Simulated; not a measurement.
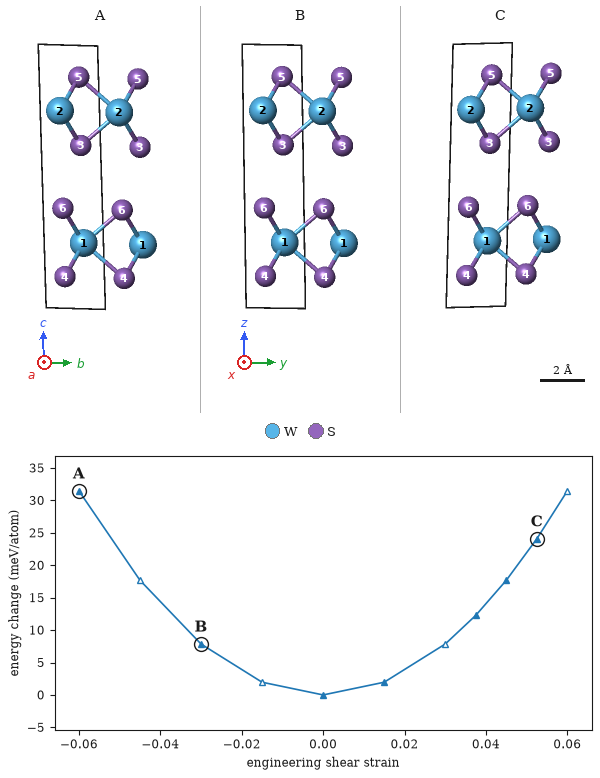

Energy scan for a crystal of WS$_{2}$ (P6_3/mmc), in which the cell is strained in shear in the yz plane, with the atoms kept at their fractional coordinates. x, y and z are the Cartesian axes of the input. The lettered frames are marked on the plot. Hollow markers are points alike by symmetry, not computed again. The picture is a ball-and-stick view of the cell of the calculation, repeated 2 × 2 × 1 with one cell outlined, seen along the a axis.

These are results of an electronic-structure code, DFT PBE+D3(BJ), scalar-relativistic, plane waves, PAW, not measurements. (plane-wave cutoff 420 eV; k-point mesh 12 × 12 × 4; occupations gaussian; smearing width 0.05 eV; no spin polarisation). Energies (free energies at the smearing named) are counted from the relaxed crystal.

> Describe the profile.

Of the computed points the lowest is at the strain 0.00, 0.0 meV/atom. The curvature at zero strain, (1/V) d²E/dε², is about 160 GPa; it is C₄₄ with clamped ions. The distortion takes the space group from P6_3/mmc to C2/m. At the strain −0.06 the cell of the drawing goes b 3.154 → 3.155 Å, c 12.140 → 12.145 Å, α 90.0° → 93.0°.

The computed points:

```tsv
engineering shear strain	energy change (meV/atom)
−0.0600	31.5
−0.0450	17.7
−0.0300	7.9
−0.0150	2.0
0.0000	0.0
0.0150	2.0
0.0300	7.9
0.0375	12.3
0.0450	17.7
0.0525	24.1
0.0600	31.5
```

Points that are alike by symmetry were computed once.

Time and hardware: 7 of the runs behind this (PBE+D3(BJ) single point; inputs of 6 atoms) took 11 to 38 s of wall time each (median 30 s), on one thread of Intel Xeon Platinum 8259CL (Skylake/Cascade Lake). Launch command: `dft run input.yaml --threads 1 --pin off --max-ram 2560MiB --backend cpu --events-out ev --progress --plain --runs-dir out`. The hosts were shared, so the times are rough. The program was a development build.
